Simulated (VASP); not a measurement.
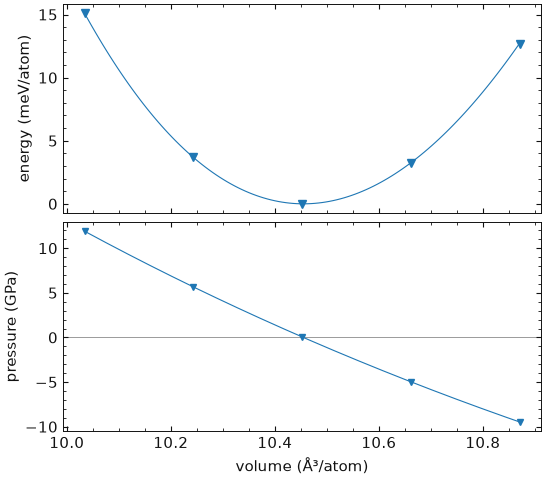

The picture above shows the energy and pressure against volume for FeSi, space group P2_13 (No. 198).

Starting cell:
```xyz
8
Lattice="4.3729 0.0000 0.0000 0.0000 4.3729 0.0000 0.0000 0.0000 4.3729" Properties=species:S:1:pos:R:3 pbc="T T T"
Fe    3.7722    2.7872    1.5857
Fe    2.7872    1.5857    3.7722
Fe    1.5857    3.7722    2.7872
Fe    0.6007    0.6007    0.6007
Si    0.6948    1.4916    2.8812
Si    1.4916    2.8812    0.6948
Si    2.8812    0.6948    1.4916
Si    3.6781    3.6781    3.6781
```

Computed with VASP 6.6.1: plane-wave DFT, collinear spins; energies at scaled volumes of the given cell, shape and fractions fixed, counted from the fit's minimum, third-order Birch-Murnaghan fit. Level: LDA, collinear spin.

k mesh 6×6×6; occupations Fermi–Dirac; smearing width 0.05 eV; potentials VASP PAW LDA potentials, recommended; wave cutoff 520 eV.

> How stiff is the solid, and where is its volume at rest?

A third-order Birch–Murnaghan fit gives V0 = 10.46 Å³/atom, B0 = 265 GPa and B′ = 4.5.

> What does the pressure do across the range?

It falls from 11.90 GPa at volume 10.03 Å³/atom to −9.47 GPa at 10.87 Å³/atom, and changes sign near 10.45 Å³/atom.

Limits of the calculation: shape and atomic fractions are frozen while scaling, which makes layered, chain and framework solids too stiff.

The computed values:

```json
{"volume (Å³/atom)": "10.03", "energy (meV/atom)": "15.11", "pressure (GPa)": "11.90"}
{"volume (Å³/atom)": "10.24", "energy (meV/atom)": "3.69", "pressure (GPa)": "5.66"}
{"volume (Å³/atom)": "10.45", "energy (meV/atom)": "0.00", "pressure (GPa)": "0.06"}
{"volume (Å³/atom)": "10.66", "energy (meV/atom)": "3.24", "pressure (GPa)": "-4.97"}
{"volume (Å³/atom)": "10.87", "energy (meV/atom)": "12.69", "pressure (GPa)": "-9.47"}
```

Time and hardware: 6 timed runs behind this (LDA equation of state; inputs of 8 atoms) took 18 s to 2.1 min of wall time each (median 27 s), on 4 MPI ranks of Intel Xeon 6975P-C (Granite Rapids). Launch command: `mpirun -np 4 vasp_std > vasp.out`. The hosts were shared, so the times are rough.
